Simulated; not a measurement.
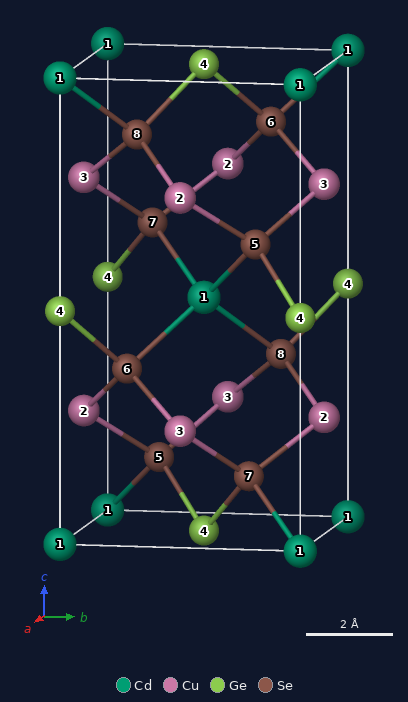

Fig. 1: The structure as given in the input (ball-and-stick view of the cell 2 times as large as that of the calculation, set on its symmetry axes, seen slightly off an axis; atoms are numbered from 1 in the order of the input). An atom can appear more than once, as a periodic image. Near neighbours in the periodic cell (some may lie outside the picture): Cd has 4 Se at 2.64 Å; Cu has 4 Se at 2.38 Å; Ge has 4 Se at 2.42 Å; Se has 1 Cd at 2.64 Å, 2 Cu at 2.38 Å and 1 Ge at 2.42 Å.

## Run report: CdCu2GeSe4, band-structure calculation (part 1 of 2)

- system: CdCu2GeSe4 (I-42m, 8 atoms in the cell)
- method: DFT PBEsol, scalar-relativistic, plane waves, PAW, no spin polarisation

The structure derives from an entry of the Crystallography Open Database. Figures and captions count atoms from 1; the log counts them from 0 in places.

### Log
```
scf.n_extra_bands = 20 over 68 filled bands (N_el = 136.0): the run solves 88 bands
Engine: dft, x86_64-unknown-linux-gnu
Pseudopotentials: kind: paw
Pseudopotential: Cd, paw, valence charge 20, recommended cutoff 420 eV (normal), Cd.paw
Pseudopotential: Cu, paw, valence charge 19, recommended cutoff 420 eV (normal), Cu.paw
Pseudopotential: Ge, paw, valence charge 14, recommended cutoff 420 eV (normal), Ge.paw
Pseudopotential: Se, paw, valence charge 16, recommended cutoff 420 eV (normal), Se.paw
Functional definition: PBEsol
  exchange = pbesol_x
  correlation = pbesol_c
Crystal: 8 atoms, lattice volume = 180.962 Å³
Basis set: ecut = 420 eV, 3587 PW (Γ), exchange–correlation on 96×96×96 points (8 copies of the dense FFT grid, shifted against one another)
Bands: 88, of which v1, the nominal top of the filled ones, is band 68 counted from 1 (67 counted from 0)
Symmetry: 8 space group operations
Space group: I-42m (ITA 121), of the structure as read, at distance tolerance 5.7e-5 Å
k-points: 102 of 1000 (time reversal used)
Non-local potential: Cd, projectors of the file, l = 0: 3, l = 1: 2, l = 2: 2, l = 3: 1
Non-local potential: Cu, projectors of the file, l = 0: 3, l = 1: 2, l = 2: 3, l = 3: 1
Non-local potential: Ge, projectors of the file, l = 0: 2, l = 1: 2, l = 2: 3, l = 3: 1
Non-local potential: Se, projectors of the file, l = 0: 2, l = 1: 2, l = 2: 3, l = 3: 1
PAW form: soft (Blöchl's): semilocal exchange-correlation on the pseudo side does not see the compensation charge
PAW frozen core: Cd, regenerated for the run's functional, and the local potential with it (the file was generated under x = pbe(κ = 0.804, μ = 0.2195149727645171), c = pbe(β = 0.06672455060314922))
PAW frozen core: Cu, regenerated for the run's functional, and the local potential with it (the file was generated under x = pbe(κ = 0.804, μ = 0.2195149727645171), c = pbe(β = 0.06672455060314922))
PAW frozen core: Ge, regenerated for the run's functional, and the local potential with it (the file was generated under x = pbe(κ = 0.804, μ = 0.2195149727645171), c = pbe(β = 0.06672455060314922))
PAW frozen core: Se, regenerated for the run's functional, and the local potential with it (the file was generated under x = pbe(κ = 0.804, μ = 0.2195149727645171), c = pbe(β = 0.06672455060314922))
PAW one-centre angular grid: Cd, 590 points (default); XC on 64 Gauss nodes
PAW one-centre angular grid: Cu, 590 points (default); XC on 64 Gauss nodes
PAW one-centre angular grid: Ge, 590 points (default); XC on 64 Gauss nodes
PAW one-centre angular grid: Se, 590 points (default); XC on 64 Gauss nodes
Initial density: superposition of atomic densities (neutral atoms: chi_scale 0, normalization atom), corrected by the library's trained network
Initial wavefunctions: pseudopotential atomic-orbital guess
Functional: x = pbesol(κ = 0.804, μ = 0.12345679012345678), c = pbesol(β = 0.046)
SCF iter   1: F=—  HF=-47314.463945 eV  |F-HF|=—  |Δ(HF+E_count)|=         —  Δρ=7.37e-3  dr2=6.40e-2  ethr=1.77e-3  ⟨swp⟩=5.0  Hψ=31272  notcnv=0  defer=638
preconditioner: auto → Resta (q_TF=auto, 2.601 Å⁻¹)  ε∞=4.7  [insulator: Δε(μ)=0.212 eV  Ē_g=11.289 eV  σ=0.100 eV  W_gap=0.82  n_scr=60 (ndim 8)  ℏωp=21.7 eV  f_vac=0.140  D(μ)=0.07/eV (n_scr^D=0)  ε∞_Penn≈4.7]
SCF iter   2: F=—  HF=-47314.464168 eV  |F-HF|=—  |Δ(HF+E_count)|=   2.23e-4  Δρ=7.21e-3  dr2=6.69e-2  ethr=4.71e-5  ⟨swp⟩=2.0  Hψ=17896  notcnv=0  defer=1426
SCF iter   3: F=—  HF=-47314.450200 eV  |F-HF|=—  |Δ(HF+E_count)|=   1.40e-2  Δρ=1.97e-3  dr2=5.29e-3  ethr=4.71e-5  ⟨swp⟩=2.0  Hψ=14625  notcnv=0  defer=1426
SCF iter   4: F=—  HF=-47314.449367 eV  |F-HF|=—  |Δ(HF+E_count)|=   8.33e-4  Δρ=4.54e-4  dr2=5.08e-4  ethr=3.89e-6  ⟨swp⟩=2.0  Hψ=9140  notcnv=0  defer=1400
SCF iter   5: F=—  HF=-47314.449403 eV  |F-HF|=—  |Δ(HF+E_count)|=   3.55e-5  Δρ=1.63e-4  dr2=4.66e-5  ethr=3.73e-7  ⟨swp⟩=2.0  Hψ=10661  notcnv=0  defer=1400
SCF iter   6: F=—  HF=-47314.449432 eV  |F-HF|=—  |Δ(HF+E_count)|=   2.96e-5  Δρ=4.63e-5  dr2=4.69e-6  ethr=3.42e-8  ⟨swp⟩=2.0  Hψ=11185  notcnv=0  defer=1400
SCF iter   7: F=—  HF=-47314.449433 eV  |F-HF|=—  |Δ(HF+E_count)|=   9.43e-7  Δρ=2.17e-5  dr2=7.12e-7  ethr=3.45e-9  ⟨swp⟩=2.0  Hψ=11378  notcnv=0  defer=1400
SCF iter   8: F=—  HF=-47314.449434 eV  |F-HF|=—  |Δ(HF+E_count)|=   4.88e-7  Δρ=8.36e-6  dr2=1.26e-7  ethr=5.24e-10  ⟨swp⟩=2.0  Hψ=11355  notcnv=0  defer=1400
SCF iter   9: F=-47314.449434 eV  HF=-47314.449434 eV  |F-HF|=1.14e-8  |Δ(HF+E_count)|=   4.58e-8  Δρ=3.01e-6  dr2=1.30e-8  ethr=7.35e-11  ⟨swp⟩=14.1  Hψ=68036  notcnv=0
SCF 1 converged in 9 iterations: F = -47314.449434 eV  dr2 = 1.30e-8
  greatest PAW one-centre occupation: 1.000 electrons in one spin orbital (limit 2), on the Cd atom at site 0 (counted from 0), in its partial waves of l = 0
```

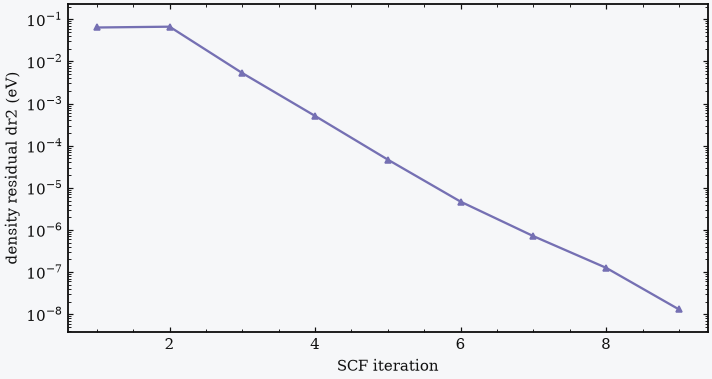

Fig. 2: Convergence of the self-consistent field: density residual dr2 against the SCF iteration. The residual falls almost steadily, with no more than small rises.

```
NSCF: frozen V_eff on 130 k-points
NSCF: frozen V_eff on 288 k-points
SCF converged after 9 iterations
Free energy (F): -47314.449434 eV
Harris-Foulkes:  -47314.449434 eV  (|F-HF|=1.14e-8)
Internal energy: -47314.449128 eV  (E = F + TS)
E sigma→0 (E₀):  -47314.449281 eV
Entropy (-TS):   -0.000306 eV (-0.038 meV/atom)
Fermi energy:    9.167134 eV
--- Per-component energies (eV) ---
  E_band       = -3135.951252
  E_kinetic    = 1691.458461
  E_local      = -26883.516356  (includes V_loc(G=0)·N_el)
  E_nonlocal   = -1113.759844
  E_hartree    = 12490.668971
  E_xc         = -839.356590
  E_vxc        = -905.839047  (∫ρ·V_xc dr)
  E_paw        = -16731.007374  (= ΣΔE_a)
  E_vpaw       = -905.637730  (= ΣTr[D̂ρ^β])
  E_aug_tail   = -0.001490  (compensation charges beyond the density's cutoff)
  E_ewald      = -15934.641008
  E_core_change = 5.706102  (= ΣΔE_core)
  E_smearing   = -0.000306  (= −TS)
  E_closure    = 0.000000  (closes the sum)
  Σ components = -47314.449434   (vs F -47314.449434, Δ=0.00e0)
--- Forces (eV/Å), atoms counted from 1 ---
  atom   1  Cd     0.00000000     0.00000000    -0.00000000
  atom   2  Cu    -0.00000000    -0.00000000    -0.00000000
  atom   3  Cu    -0.00000000    -0.00000000    -0.00000000
  atom   4  Ge    -0.00000000     0.00000000    -0.00000000
  atom   5  Se     0.00164462     0.00164462     0.00202457
  atom   6  Se     0.00164462    -0.00164462    -0.00202457
  atom   7  Se    -0.00164462    -0.00164462     0.00202457
  atom   8  Se    -0.00164462     0.00164462    -0.00202457
  max |Σ_I F_I| component: 6.90e-17 eV/Å
--- Stress (GPa, compression-positive) ---
        0.008682       0.000000      -0.000000
       -0.000000       0.008682       0.000000
       -0.000000       0.000000       0.004669
  P = ⅓ Tr σ = 0.0073 GPa (0.073 kbar)
--- Band table (eV; the first three rows and the last of 102) ---
  k-point 0: bands = ["-102.5343", "-102.5342", "-93.4054", "-60.1093", "-60.1093", "-60.1092", "-60.1092", "-60.0293", "-60.0292", "-54.5279", "-54.4918", "-54.4918", "-39.0108", "-39.0107", "-39.0105", "-39.0105", "-38.9823", "-38.9823", "-38.9820", "-38.9820", "-38.9616", "-38.9616", "-38.9616", "-38.9616", "-38.8696", "-38.8695", "-38.8694", "-38.8694", "-38.8694", "-38.8694", "-38.8693", "-38.8693", "-16.3841", "-16.3841", "-16.3766", "-16.3556", "-16.3528", "-5.5810", "-4.1692", "-4.1692", "-4.1624", "0.0579", "0.4860", "0.5005", "0.5005", "0.5408", "0.6922", "3.8116", "3.9036", "4.0255", "4.5316", "4.5316", "5.1347", "5.4847", "5.4847", "5.6381", "6.3482", "6.3482", "6.8624", "6.9468", "6.9537", "6.9537", "6.9769", "7.2573", "7.3283", "8.8606", "9.0742", "9.0742", "9.0907", "10.7836", "11.8974", "11.9997", "12.4075", "12.4075", "13.5315", "13.8878", "13.8878", "15.7908", "15.9546", "15.9546", "16.0901", "16.1834", "18.2850", "18.5203", "18.7465", "19.0100", "19.5431", "19.5431"]
  k-point 1: bands = ["-102.5343", "-102.5342", "-93.4054", "-60.1093", "-60.1093", "-60.1092", "-60.1092", "-60.0293", "-60.0292", "-54.5279", "-54.4918", "-54.4918", "-39.0108", "-39.0107", "-39.0105", "-39.0105", "-38.9823", "-38.9823", "-38.9820", "-38.9820", "-38.9616", "-38.9616", "-38.9616", "-38.9616", "-38.8695", "-38.8695", "-38.8694", "-38.8694", "-38.8694", "-38.8694", "-38.8693", "-38.8693", "-16.3841", "-16.3841", "-16.3766", "-16.3556", "-16.3528", "-5.5403", "-4.2143", "-4.1924", "-4.1561", "0.0517", "0.4723", "0.4986", "0.5017", "0.5447", "0.7349", "3.7546", "3.8874", "4.0076", "4.5859", "4.6585", "5.1594", "5.4180", "5.5020", "5.6642", "6.0547", "6.2908", "6.8990", "6.9325", "6.9597", "7.0322", "7.0714", "7.2964", "7.4802", "8.3235", "8.9113", "9.0426", "9.6029", "11.0108", "11.7273", "12.2766", "12.3794", "12.5317", "13.7442", "13.9152", "13.9330", "15.1759", "15.7913", "15.9326", "16.5792", "16.9248", "17.7969", "18.2222", "18.4137", "18.8116", "19.0525", "19.1656"]
  k-point 2: bands = ["-102.5342", "-102.5342", "-93.4054", "-60.1093", "-60.1093", "-60.1092", "-60.1092", "-60.0293", "-60.0292", "-54.5279", "-54.4918", "-54.4918", "-39.0108", "-39.0107", "-39.0105", "-39.0105", "-38.9823", "-38.9823", "-38.9820", "-38.9820", "-38.9616", "-38.9616", "-38.9616", "-38.9615", "-38.8695", "-38.8695", "-38.8694", "-38.8694", "-38.8694", "-38.8694", "-38.8693", "-38.8693", "-16.3841", "-16.3841", "-16.3766", "-16.3555", "-16.3528", "-5.4266", "-4.3010", "-4.2518", "-4.1743", "0.0551", "0.4690", "0.4954", "0.5063", "0.5531", "0.7784", "3.6187", "3.6306", "4.3291", "4.5494", "4.9218", "5.1699", "5.2300", "5.5275", "5.6526", "5.9033", "6.1919", "6.8881", "6.9256", "7.0470", "7.0937", "7.3155", "7.3815", "7.7925", "7.8663", "8.4628", "8.9449", "10.0163", "11.3489", "11.7150", "12.2819", "12.5869", "12.9418", "14.0090", "14.0901", "14.3359", "14.4882", "15.9515", "16.0635", "16.2364", "17.3335", "17.4737", "17.6468", "17.8735", "18.1549", "18.4328", "18.9928"]
```

A run of the PBEsol single point behind this (8 atoms in its input) took 7.8 min of wall time on 4 threads of Intel Xeon at 2.5 GHz (Skylake/Cascade Lake), with a peak memory of 2.8 GiB. Command: `dft run input.yaml --threads 4 --pin off --max-ram 10240MiB --backend cpu --events-out ev --progress --plain --runs-dir out`. The host was shared, and the program was a development build.
